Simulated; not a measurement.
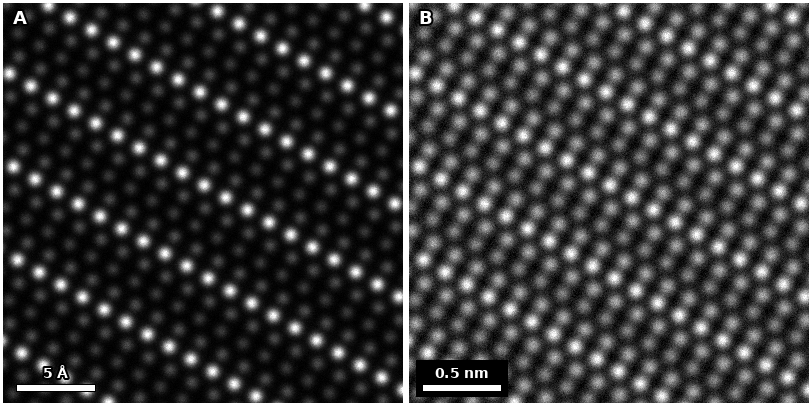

Two simulated images of the same area of AlGaP2 (P-4m2, No. 115) along [210], with a probe of 0.67 Å. One is incoherent Z contrast (Z^1.8 per atom), the other the projected potential of neutral atoms blurred by the probe (iDPC-like, thin sample). Brightness is counted from the darkest point of the image. Shot noise was added. Structure used: coordinates from a relaxation at a target pressure of 25 GPa with DFT PBEsol, scalar-relativistic, plane waves, PAW.

**Which panel is which, and how can one tell?**

A is the Z-contrast image and B the potential image. The columns of 1 Al per repeat reach about 20 % of the brightest peak (1 Ga) in A but about 50 % in B, mainly since the potential grows much more slowly with atomic number.

Cost: the run behind this (4 atoms in its input) took 29 s (wall time) on one thread of Arm Neoverse V2, with a peak memory of 0.45 GiB. The host was shared, so the time is rough. The program was a development build.
